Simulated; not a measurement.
Run report: Sn, single-point calculation

- system: Sn (slab, 12 atoms in the cell)
- method: DFT PBE, scalar-relativistic, plane waves, PAW, no spin polarisation

The structure derives from an entry of the Crystallography Open Database. It belongs to a series of runs on one base structure; here: the slab at its places in the relaxed adsorbed structure. Figures and captions count atoms from 1; the log counts them from 0 in places.

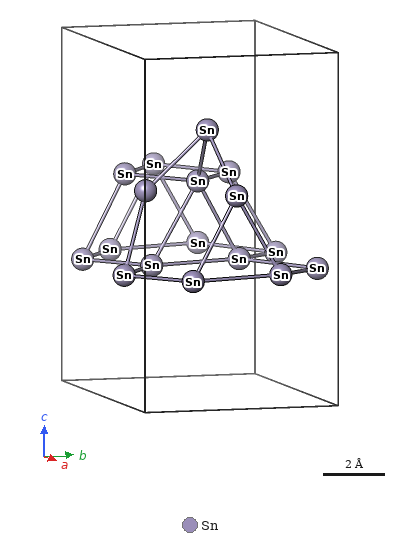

The structure as given in the input (ball-and-stick view of the cell of the calculation, with the vacuum cut short, seen slightly off an axis).

Summary

| quantity | value |
| --- | --- |
| outcome | converged |
| electrons treated | 168 |
| free energy | −72287.0329 eV |
| vacuum level above the Fermi level, top face | 3.99 eV |
| vacuum level above the Fermi level, bottom face | 4.00 eV |
| Fermi energy | −0.927 eV |
| gap on the k-point mesh | 0.29 eV |
| work function (upper face) | 3.99 eV |
| largest force (length of the vector) | 0.644 eV/Å |
| hardware | 4 threads of Intel Xeon (Sapphire Rapids), 16 GiB of memory available, shared host |
| wall time | 14 s (CPU time 45 s) |
| peak memory | 2.7 GiB |

Input file
```yaml
crystal:
  lattice:
    - [9.4134234577, 0.0, 0.0]
    - [0.0, 6.6562955611, 0.0]
    - [0.0, 0.0, 25.1817117288]
  atoms:
    - { symbol: Sn, position: [0.25, 0.0, 0.3176908737] }
    - { symbol: Sn, position: [0.75, 0.0, 0.3176908737] }
    - { symbol: Sn, position: [0.5, 0.25, 0.3176908737] }
    - { symbol: Sn, position: [0.0, 0.25, 0.3176908737] }
    - { symbol: Sn, position: [0.4999317094, 0.7032053572, 0.3226834102] }
    - { symbol: Sn, position: [6.82906e-05, 0.7032053572, 0.3226834102] }
    - { symbol: Sn, position: [0.75, 1.1108349094, 0.4281130579] }
    - { symbol: Sn, position: [0.25, 0.7576845121, 0.4259860143] }
    - { symbol: Sn, position: [0.75, 0.4302674544, 0.505489925] }
    - { symbol: Sn, position: [0.25, 0.218079899, 0.4283023429] }
    - { symbol: Sn, position: [-0.0154436494, 0.4814645253, 0.4278112774] }
    - { symbol: Sn, position: [0.5154436494, 0.4814645253, 0.4278112774] }
basis:
  ecutwfc: 420
kpoints:
  mp_grid: { grid: [2, 3, 1] }
hamiltonian:
  xc: pbe
scf:
  occupations: { method: gaussian, width: 0.1 }
output:
  forces: true
  eigenvalues: true
  write_density: true
  volumetric_format: npy
efield:
  axis: 3
  dipole_correction: true
  ramp_width: 0.04
```

Command:
```bash
dft run input.yaml --threads 4 --pin off --max-ram 12288MiB --backend cpu --events-out ev --progress --plain --runs-dir out
```

Log
```
Engine: dft, x86_64-unknown-linux-gnu
Pseudopotentials: kind: paw
Pseudopotential: Sn, paw, valence charge 14, recommended cutoff 420 eV (normal), Sn.paw
Functional definition: PBE
  parameter kappa = 0.804
  parameter beta = 0.06672455060314922
  exchange = pbe_x(kappa = kappa, mu = beta*pi^2/3)
  correlation = pbe_c(beta = beta)
Crystal: 12 atoms, lattice volume = 1577.849 Å³
Basis set: ecut = 420 eV, 30813 PW (Γ), exchange–correlation on 128×90×360 points (8 copies of the dense FFT grid, shifted against one another)
Bands: 101, of which v1, the nominal top of the filled ones, is band 84 counted from 1 (83 counted from 0)
Symmetry: 2 space group operations
Space group: Pm (ITA 6), of the structure as read, at distance tolerance 1.2e-4 Å
k-points: 4 of 6 (time reversal used)
Non-local potential: Sn, projectors of the file, l = 0: 2, l = 1: 2, l = 2: 2, l = 3: 2
PAW form: soft (Blöchl's): semilocal exchange-correlation on the pseudo side does not see the compensation charge
PAW one-centre angular grid: Sn, 590 points (default); XC on 64 Gauss nodes
Initial density: superposition of atomic densities (neutral atoms: chi_scale 0, normalization atom), corrected by the library's trained network
Initial wavefunctions: pseudopotential atomic-orbital guess
Functional: x = pbe(κ = 0.804, μ = 0.2195149727645171), c = pbe(β = 0.06672455060314922)
SCF iter   1: F=—  HF=-72287.039733 eV  |F-HF|=—  |Δ(HF+E_count)|=         —  Δρ=1.35e-3  dr2=6.23e-2  ethr=1.77e-3  p=-0.012 e·Å  D=-1.41e-3 V/Å  ΔV_dip=0.04 eV  dr2_dipole=1.43e-3  V_vac-E_F(+/−)=4.00/3.97 eV  ⟨swp⟩=9.5  Hψ=1808  notcnv=0
efield: sawtooth ramp at fractional position 0.8916 (placed from the atoms, in the widest stretch of the axis that holds none; the zero of the levels goes with the place), width 0.0400; the density the first Hamiltonian is built on has a dipole p = -0.012 e·Å; the dipole correction subtracts the counter field D = -1.41e-3 V/Å, which shifts the + side's vacuum level by +0.04 eV against the − side's; the planar-averaged density in the ramp window peaks in size at 9.4e-7 e/Å³
preconditioner: auto → LDOS  [insulator: Δε(μ)=0.295 eV  Ē_g=18.628 eV  σ=0.100 eV  W_gap=0.96  n_scr=164 (ndim 8)  ℏωp=12.1 eV  f_vac=0.697  D(μ)=0.61/eV (n_scr^D=2)  ε∞_Penn≈1.4  β→1.0]
SCF iter   2: F=—  HF=-72287.042901 eV  |F-HF|=—  |Δ(HF+E_count)|=   3.17e-3  Δρ=8.79e-4  dr2=4.69e-2  ethr=3.71e-5  p=0.033 e·Å  D=3.78e-3 V/Å  ΔV_dip=-0.10 eV  dr2_dipole=4.56e-3  V_vac-E_F(+/−)=3.99/4.08 eV  ⟨swp⟩=3.0  Hψ=921  notcnv=0  defer=36
SCF iter   3: F=—  HF=-72287.034447 eV  |F-HF|=—  |Δ(HF+E_count)|=   8.45e-3  Δρ=3.64e-4  dr2=1.05e-2  ethr=2.79e-5  p=-0.009 e·Å  D=-1.05e-3 V/Å  ΔV_dip=0.03 eV  dr2_dipole=1.71e-3  V_vac-E_F(+/−)=3.99/3.97 eV  ⟨swp⟩=2.2  Hψ=702  notcnv=0  defer=36
SCF iter   4: F=—  HF=-72287.032942 eV  |F-HF|=—  |Δ(HF+E_count)|=   1.51e-3  Δρ=1.15e-4  dr2=5.00e-4  ethr=6.28e-6  p=0.005 e·Å  D=5.56e-4 V/Å  ΔV_dip=-0.01 eV  dr2_dipole=3.17e-7  V_vac-E_F(+/−)=3.98/4.00 eV  ⟨swp⟩=2.5  Hψ=586  notcnv=0  defer=36
SCF iter   5: F=—  HF=-72287.032852 eV  |F-HF|=—  |Δ(HF+E_count)|=   9.03e-5  Δρ=2.65e-5  dr2=4.51e-5  ethr=2.97e-7  p=0.004 e·Å  D=4.91e-4 V/Å  ΔV_dip=-0.01 eV  dr2_dipole=1.03e-5  V_vac-E_F(+/−)=3.99/4.00 eV  ⟨swp⟩=2.5  Hψ=657  notcnv=0  defer=36
SCF iter   6: F=—  HF=-72287.032892 eV  |F-HF|=—  |Δ(HF+E_count)|=   4.04e-5  Δρ=1.10e-5  dr2=4.65e-6  ethr=2.68e-8  p=0.005 e·Å  D=6.17e-4 V/Å  ΔV_dip=-0.02 eV  dr2_dipole=8.83e-8  V_vac-E_F(+/−)=3.98/4.00 eV  ⟨swp⟩=3.0  Hψ=742  notcnv=0  defer=17
SCF iter   7: F=—  HF=-72287.032894 eV  |F-HF|=—  |Δ(HF+E_count)|=   1.65e-6  Δρ=3.47e-6  dr2=2.44e-7  ethr=2.77e-9  p=0.005 e·Å  D=6.11e-4 V/Å  ΔV_dip=-0.02 eV  dr2_dipole=1.10e-9  V_vac-E_F(+/−)=3.99/4.00 eV  ⟨swp⟩=3.0  Hψ=766  notcnv=0  defer=17
SCF iter   8: F=-72287.032894 eV  HF=-72287.032894 eV  |F-HF|=5.03e-8  |Δ(HF+E_count)|=   4.27e-7  Δρ=1.12e-6  dr2=3.05e-8  ethr=5.95e-11  p=0.005 e·Å  D=6.14e-4 V/Å  ΔV_dip=-0.02 eV  dr2_dipole=2.00e-10  V_vac-E_F(+/−)=3.99/4.00 eV  ⟨swp⟩=19.5  Hψ=1953  notcnv=0
SCF 1 converged in 8 iterations: F = -72287.032894 eV  dr2 = 3.05e-8
  greatest PAW one-centre occupation: 0.991 electrons in one spin orbital (limit 2), on the Sn atom at site 6 (counted from 0), in its partial waves of l = 2
```

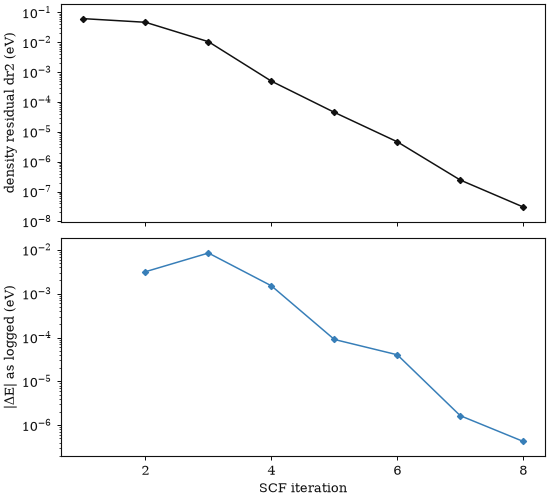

Convergence of the self-consistent field: density residual dr2 and size of the energy change against the SCF iteration. The residual falls at every step.

```
SCF converged after 8 iterations
Free energy (F): -72287.032894 eV
Harris-Foulkes:  -72287.032894 eV  (|F-HF|=5.03e-8)
Internal energy: -72287.029701 eV  (E = F + TS)
E sigma→0 (E₀):  -72287.031298 eV
Entropy (-TS):   -0.003193 eV (-0.266 meV/atom)
Fermi energy:    -0.926532 eV
Dipole field:    D = 0.000607 V/Å  (p = 0.005291 e·Å, saw-weighted, corrected)
Work function:   Φ+ = 3.9854 eV   Φ− = 4.0007 eV
Levels:          The Fermi level and band energies are counted from a zero that moves with the ramp; work functions are not
--- Per-component energies (eV) ---
  E_band       = -2934.091816
  E_kinetic    = 2228.383905
  E_local      = -115546.987602  (includes V_loc(G=0)·N_el)
  E_nonlocal   = -390.607812
  E_hartree    = 58082.663338
  E_xc         = -4585.547800
  E_vxc        = -1143.811104  (∫ρ·V_xc dr)
  E_paw        = -49625.078341  (= ΣΔE_a)
  E_vpaw       = -4246.488559  (= ΣTr[D̂ρ^β])
  E_aug_tail   = -0.000005  (compensation charges beyond the density's cutoff)
  E_efield     = 0.000002  (sawtooth field / dipole correction)
  E_vefield    = 0.081170  (∫n·V_field dr)
  E_ewald      = 37550.144613
  E_smearing   = -0.003193  (= −TS)
  E_closure    = 0.000000  (closes the sum)
  Σ components = -72287.032894   (vs F -72287.032894, Δ=0.00e0)
--- Forces (eV/Å), atoms counted from 1 ---
  atom   1  Sn     0.00000000    -0.62552890    -0.15209728
  atom   2  Sn     0.00000000    -0.51530844    -0.20663405
  atom   3  Sn     0.10867815     0.58511401     0.17533519
  atom   4  Sn    -0.10867815     0.58511401     0.17533519
  atom   5  Sn    -0.00493820    -0.01795403    -0.02349526
  atom   6  Sn     0.00493820    -0.01795403    -0.02349526
  atom   7  Sn     0.00000000    -0.01687089     0.00866350
  atom   8  Sn     0.00000000     0.02364549     0.00621059
  atom   9  Sn     0.00000000    -0.01412848     0.01225781
  atom  10  Sn     0.00000000    -0.02455867     0.00429750
  atom  11  Sn    -0.00147255     0.01921095     0.01179913
  atom  12  Sn     0.00147255     0.01921095     0.01179913
  max |Σ_I F_I| component: 2.38e-5 eV/Å
--- Band table (eV) ---
  k-point 0: bands = ["-22.6229", "-22.5913", "-22.5627", "-22.5582", "-22.5566", "-22.5226", "-22.5199", "-22.5158", "-22.4901", "-22.4847", "-22.4696", "-22.4639", "-22.4637", "-22.4619", "-22.4515", "-22.4508", "-22.4429", "-22.4359", "-22.4350", "-22.4330", "-22.4234", "-22.4233", "-22.4163", "-22.4138", "-22.4056", "-22.3913", "-22.3869", "-22.3790", "-22.3782", "-22.3697", "-22.3695", "-22.3633", "-22.3447", "-22.3360", "-22.3342", "-22.3114", "-22.3058", "-22.3007", "-22.2950", "-22.2814", "-22.2805", "-22.2740", "-22.2429", "-22.2317", "-22.2299", "-22.2224", "-22.2172", "-22.1961", "-22.1937", "-22.1883", "-22.1786", "-22.1704", "-22.1617", "-22.1584", "-22.1564", "-22.1539", "-22.1377", "-22.1369", "-22.1274", "-22.1162", "-11.1130", "-9.6614", "-9.5946", "-9.4654", "-8.0445", "-7.7670", "-7.5664", "-7.3622", "-6.5222", "-6.3833", "-6.1336", "-5.2355", "-4.4233", "-3.8675", "-3.4343", "-3.3486", "-3.1979", "-2.7062", "-2.5501", "-2.4750", "-1.6433", "-1.5983", "-1.5072", "-1.0628", "-0.6513", "-0.6023", "-0.3203", "0.0333", "0.2246", "0.3636", "0.5983", "0.6555", "1.1211", "1.2617", "1.9904", "2.0210", "2.3851", "2.5705", "2.7205", "2.7602", "2.9682"]
  k-point 1: bands = ["-22.6155", "-22.6125", "-22.5589", "-22.5521", "-22.5220", "-22.5159", "-22.5135", "-22.5000", "-22.4862", "-22.4810", "-22.4632", "-22.4617", "-22.4606", "-22.4572", "-22.4496", "-22.4418", "-22.4406", "-22.4328", "-22.4306", "-22.4265", "-22.4245", "-22.4204", "-22.4200", "-22.4107", "-22.4074", "-22.3941", "-22.3924", "-22.3840", "-22.3800", "-22.3772", "-22.3712", "-22.3650", "-22.3589", "-22.3499", "-22.3332", "-22.3330", "-22.3250", "-22.3001", "-22.2903", "-22.2859", "-22.2754", "-22.2728", "-22.2554", "-22.2318", "-22.2283", "-22.2220", "-22.2114", "-22.2027", "-22.1951", "-22.1848", "-22.1809", "-22.1649", "-22.1643", "-22.1600", "-22.1583", "-22.1514", "-22.1499", "-22.1397", "-22.1280", "-22.1171", "-10.8009", "-9.8924", "-9.3793", "-9.2474", "-8.8504", "-8.0194", "-7.9440", "-7.3246", "-7.0363", "-6.5593", "-5.7695", "-4.6891", "-3.6494", "-3.4990", "-3.0616", "-2.9753", "-2.7371", "-2.6477", "-2.3424", "-2.2936", "-1.9929", "-1.7375", "-1.6247", "-1.1913", "-0.7708", "-0.4225", "0.2010", "0.3164", "0.5200", "0.5247", "0.6871", "0.7894", "1.0221", "1.1064", "1.2204", "1.4416", "1.8945", "2.1344", "2.1964", "2.4440", "2.7021"]
  k-point 2: bands = ["-22.6207", "-22.5958", "-22.5733", "-22.5467", "-22.5434", "-22.5303", "-22.5228", "-22.5136", "-22.4895", "-22.4888", "-22.4744", "-22.4632", "-22.4627", "-22.4567", "-22.4562", "-22.4487", "-22.4421", "-22.4366", "-22.4317", "-22.4295", "-22.4293", "-22.4228", "-22.4141", "-22.4105", "-22.4089", "-22.4042", "-22.3861", "-22.3842", "-22.3762", "-22.3742", "-22.3630", "-22.3579", "-22.3438", "-22.3361", "-22.3305", "-22.3085", "-22.3037", "-22.3017", "-22.3015", "-22.2827", "-22.2801", "-22.2711", "-22.2485", "-22.2330", "-22.2294", "-22.2209", "-22.2030", "-22.1948", "-22.1933", "-22.1823", "-22.1797", "-22.1727", "-22.1669", "-22.1612", "-22.1583", "-22.1487", "-22.1422", "-22.1420", "-22.1276", "-22.1148", "-10.7964", "-10.6300", "-9.3283", "-8.8495", "-8.2186", "-8.0445", "-7.5321", "-6.8529", "-6.5659", "-6.0400", "-5.9707", "-5.9021", "-4.4835", "-4.3409", "-3.8254", "-3.1577", "-3.0669", "-2.7517", "-2.4638", "-2.3821", "-2.1097", "-1.5133", "-1.3655", "-1.1584", "-0.2640", "-0.1370", "-0.0470", "0.1925", "0.2469", "0.3819", "0.5624", "1.0279", "1.1646", "1.1707", "1.9183", "2.2639", "2.4090", "2.5101", "2.5607", "2.6407", "2.9361"]
  k-point 3: bands = ["-22.6152", "-22.6056", "-22.5792", "-22.5429", "-22.5166", "-22.5120", "-22.5078", "-22.5048", "-22.4903", "-22.4812", "-22.4639", "-22.4612", "-22.4592", "-22.4530", "-22.4529", "-22.4467", "-22.4422", "-22.4370", "-22.4351", "-22.4255", "-22.4241", "-22.4230", "-22.4178", "-22.4156", "-22.4125", "-22.3951", "-22.3869", "-22.3830", "-22.3746", "-22.3717", "-22.3686", "-22.3592", "-22.3546", "-22.3519", "-22.3388", "-22.3326", "-22.3214", "-22.2992", "-22.2985", "-22.2856", "-22.2733", "-22.2665", "-22.2569", "-22.2417", "-22.2269", "-22.2187", "-22.2062", "-22.2022", "-22.1940", "-22.1835", "-22.1769", "-22.1701", "-22.1649", "-22.1635", "-22.1587", "-22.1568", "-22.1476", "-22.1442", "-22.1255", "-22.1148", "-10.4475", "-10.3875", "-9.4573", "-9.4271", "-8.6345", "-8.3157", "-7.2655", "-7.0419", "-6.5886", "-6.4495", "-6.0705", "-5.8767", "-3.4379", "-3.4362", "-3.0281", "-3.0025", "-2.9682", "-2.7035", "-2.5880", "-2.1533", "-1.9255", "-1.8722", "-1.6280", "-1.3480", "-0.4675", "-0.2344", "0.1154", "0.2438", "0.5735", "0.6077", "0.9759", "1.0189", "1.3196", "1.3795", "1.5749", "1.7762", "2.0533", "2.1341", "2.3658", "2.5441", "2.9072"]
```

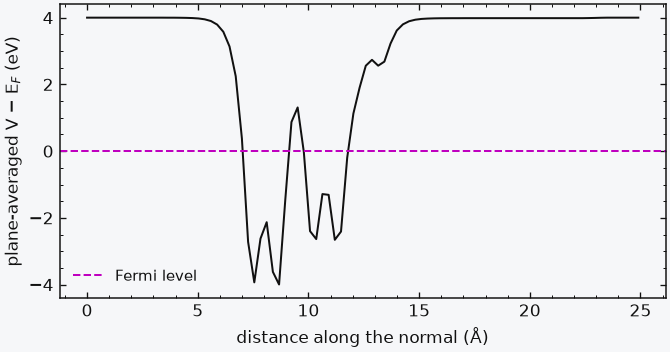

Plane average of the electrostatic potential energy of an electron across the cell, from the Fermi level. The vacuum level lies 3.99 eV above the Fermi level.

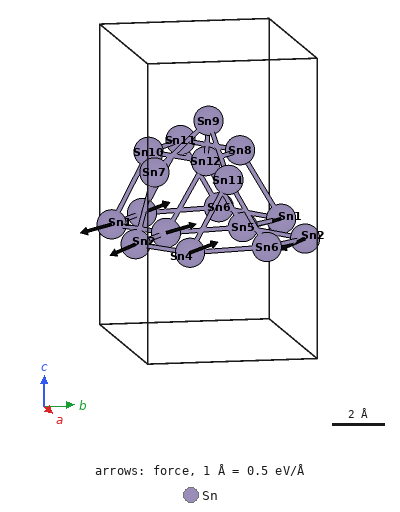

Forces on the atoms as black arrows (ball-and-stick view of the cell of the calculation, with the vacuum cut short, seen slightly off an axis; atoms are numbered from 1 in the order of the input); the smallest are left out. The largest act on Sn1 (0.64 eV/Å); Sn3, Sn4 (0.62 eV/Å); Sn2 (0.56 eV/Å). The geometry is not a stationary point of this energy.

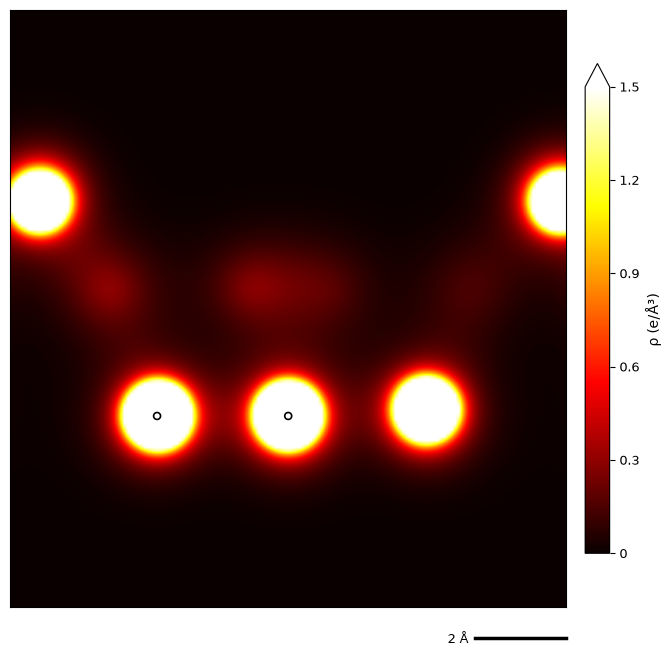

Valence pseudo-density on the (110) plane of the calculation cell, a cut from vacuum to vacuum. Circles mark the nuclei in the plane (Sn). Atoms in the plane: Sn. Sn–Sn (2.88 Å): the density is about 0.3 e/Å³ at the midpoint. The density dies away to nearly zero in the vacuum. In a PAW calculation such maps are meaningful between the atoms, not at the nuclei.
